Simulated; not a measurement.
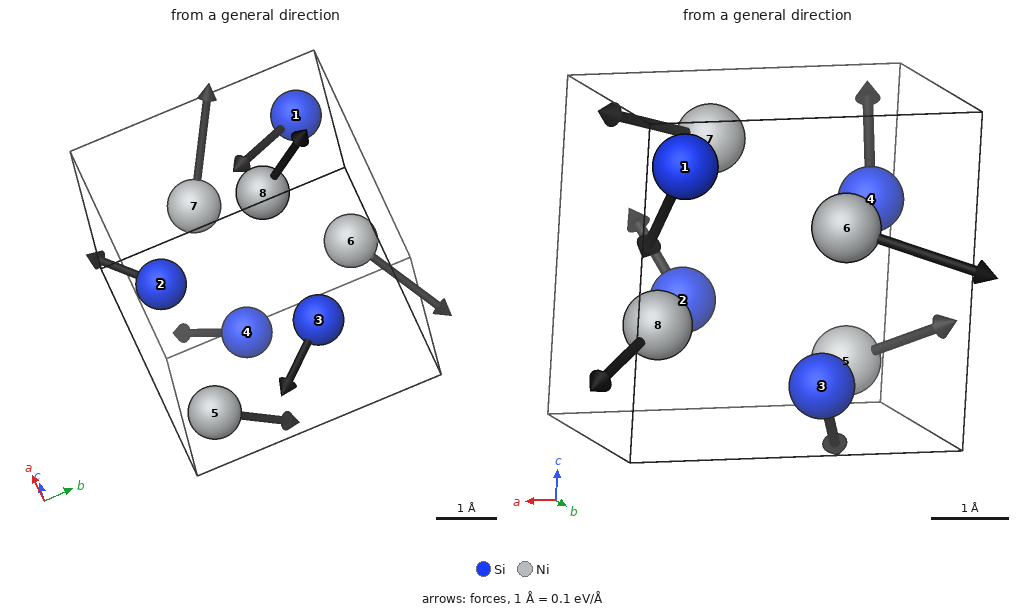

Drawn in the spheres-only manner and seen from two general directions. Lines trace the edges of the simulation cell. The arrows are the computed forces on the atoms.

System: SiNi. Level of theory and settings: unnamed code, DFT PBEsol, scalar-relativistic, plane waves, PAW, E_cut = 420 eV, a 10×10×10 sampling of the Brillouin zone, Gaussian smearing of 0.15 eV, no spin polarisation (a spin-restricted run, not always the ground state).

Is the structure at a minimum of the energy?

Answer. No. The atoms still feel forces of up to about 0.17 eV/Å, above a usual threshold of 0.01 to 0.03 eV/Å.

What is the average force on each element?

Answer. Mean magnitudes: about Si 0.13 eV/Å, Ni 0.16 eV/Å.

The starting point was a structure as deposited in the Crystallography Open Database. The cell was then strained or its atoms displaced on purpose. It was run through an electronic-structure code as a DFT input.

Timing: the PBEsol single point behind this (8 atoms in its input) took 53 s of wall time on 2 threads of Intel Xeon Platinum 8259CL (Skylake/Cascade Lake), with a peak memory of 1.2 GiB. The host was shared with other jobs. The program was a development build.
